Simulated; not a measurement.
**TiW: densities and their changes**

Space group Cmmm. The cell comes from a database of computed structures, not from a measurement.

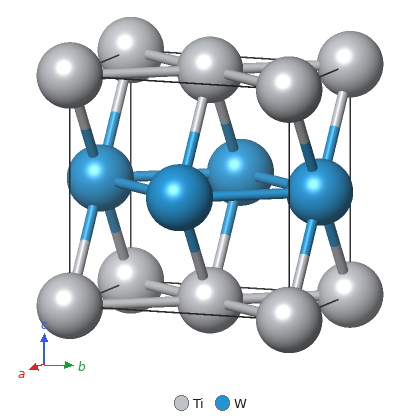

The conventional cell.

The calculation's input:

```
crystal:
  lattice:
    - [1.59372522, -2.2546343387, 0.0]
    - [1.59372522, 2.2546343387, 0.0]
    - [0.0, 0.0, 4.4681168022]
  atoms:
    - { symbol: Ti, position: [0.0, 0.0, 0.0] }
    - { symbol: W, position: [0.5, 0.5, 0.5] }
basis:
  ecutwfc: 500
  fft_grid_basis: typed
kpoints:
  mp_grid: { grid: [14, 14, 8] }
hamiltonian:
  xc: r2scan
scf:
  occupations: { method: gaussian, width: 0.05 }
output:
  forces: true
  stress: true
  eigenvalues: true
  bader: true
  write_density: true
  volumetric_format: npy
  elf: true
```

Launched as:

```sh
dft run input.yaml --threads 1 --pin off --max-ram 2560MiB --backend cpu --events-out ev --progress --plain --runs-dir out
```

The picture shows the conventional cell (a = 3.19 Å, b = 4.51 Å, c = 4.47 Å, α = 90.00°, β = 90.00°, γ = 90.00°).

Method: DFT r2SCAN, scalar-relativistic, plane waves, PAW.

Core electrons are frozen (PAW), so the maps are meaningful between the atoms, not at the nuclei.

### 1. Bonding charge

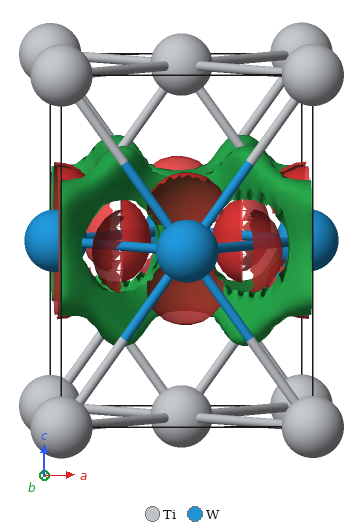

*Density of the crystal less the sum of free-atom densities: green surfaces at +0.04 and red ones at −0.04 e/Å³, in the conventional cell seen at an oblique angle (the regions close to the nuclei are left out). Cores are masked to 1.0 Å (Ti) and 1.0 Å (W).*

**What does the deformation density say about the bonding?**

Ti–W (2.74 Å): Δρ is +0.03 e/Å³ at the midpoint. Ti–Ti (2.76 Å): Δρ is −0.012 e/Å³ at the midpoint. W–W (2.76 Å): Δρ is +0.04 e/Å³ at the midpoint. Over the whole cell, outside the masked cores, the largest gain, 0.05 e/Å³, lies 1.7 Å from a tungsten nucleus and 1.9 Å from a titanium one, and the largest loss lies at the edge of the masked core of W. In all about 0.25 e an atom is rearranged against the free atoms.

### 2. Moving an atom

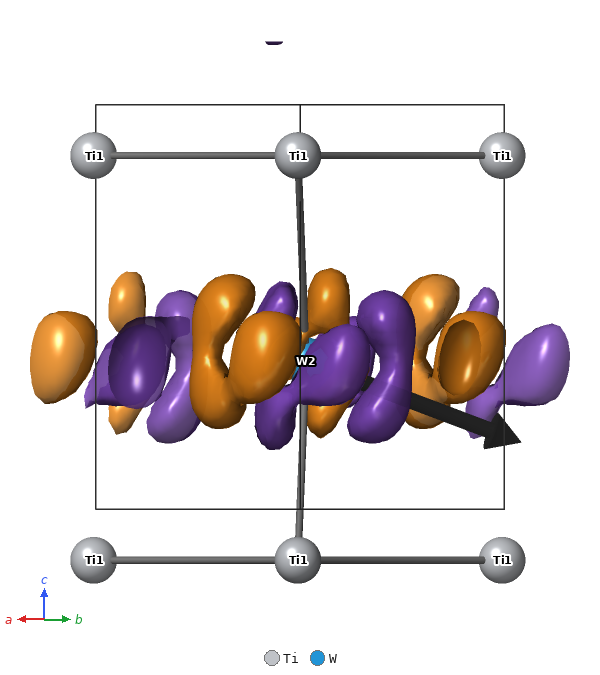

W2 was moved by 0.10 Å roughly along [−2 1 −1] in the axes of the cell drawn (arrow, not to scale). Change of the density less the rigid motion of the neutral atom's own density: orange surfaces at +0.015 and purple ones at −0.015 e/Å³, in the cell of the calculation (origin moved) seen along [110].

**Describe the electronic response.**

About 0.10 e is rearranged in the cell. Outside the cores the largest gain lies at the edge of the masked core of W, and the largest loss lies there too, on other sides.

**How much does the computed force on the atom change?**

The force on it changes by 0.37 eV/Å along the move, against it: a stiffness of about 3.7 eV/Å² for this sublattice shift.

### 3. Change of volume

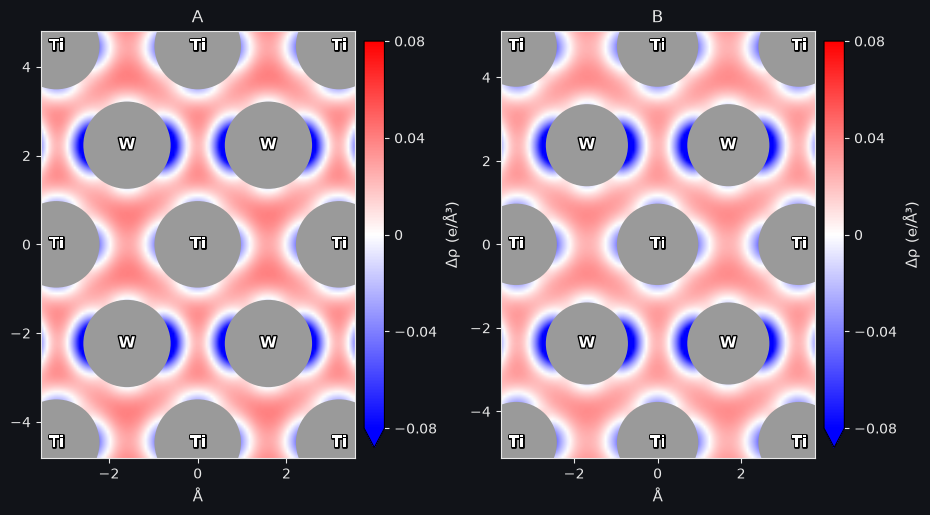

TiW: deformation density on the (010) plane of the conventional cell at two volumes, with the same fractional coordinates and one colour scale. Grey discs cover the cores.

**How do the two volumes compare, and how does the bonding charge respond?**

B is the larger cell: B has 120 % of the volume of A.
- From A to B, Ti–W goes from 2.74 to 2.92 Å, and Δρ at its midpoint stays at +0.03 e/Å³.
- The pressure is −1 GPa in A and −27 GPa in B.
- The rearranged charge is 0.25 e an atom in A and 0.28 e in B.

### 4. Putting it together

The two pressures give a mean stiffness −ΔP/Δln V of about 143 GPa over this range, with the atoms held at their fractional positions.

Time and hardware: 3 timed runs behind this (inputs of 2 atoms) took 35 to 85 s of wall time each, on one thread of Intel Xeon Platinum 8488C (Sapphire Rapids). The hosts were shared, and the program was a development build.
